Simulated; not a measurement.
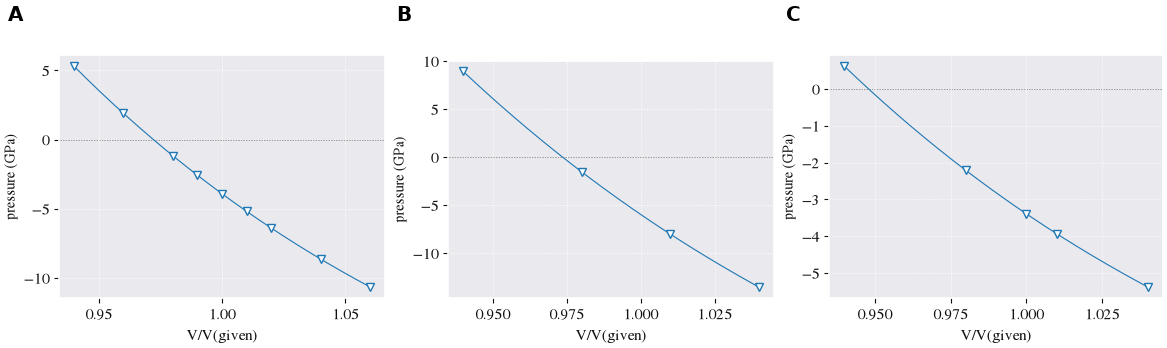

Each panel shows the pressure against V/V(given) for one of these solids: BAs, F-43m (No. 216), 13.6 Å³/atom; TiO₂, I4_1/amd (No. 141), 11.4 Å³/atom; ZnSe, F-43m (No. 216), 22.8 Å³/atom.

How it was computed, with an electronic-structure code: periodic Kohn-Sham DFT of a crystal at fixed atoms, scaled to the stated factor times the given cell; pressure positive in compression. Level: LDA.

Question: Match the panels to the solids.

Answer: A is BAs (pressure from −10.7 GPa to 5.3 GPa); B is TiO₂ (pressure from −13.5 GPa to 8.9 GPa); C is ZnSe (pressure from −5.381 GPa to 0.613 GPa).

For TiO₂, limits of the calculation: PAW files made with PBE; the atomic fractions, and in a volume scan the shape, are frozen while scaling, which makes layered, chain and framework solids too stiff.

For ZnSe, limits of the calculation: PAW files made with PBE.

Time and hardware: 18 timed runs behind this (inputs of 2 to 6 atoms) took 2.1 to 17 s of wall time each (median 5.6 s), on 1 to 2 threads of Intel Xeon 6975P-C (Granite Rapids). The hosts were shared, so the times are rough. The program was a development build.
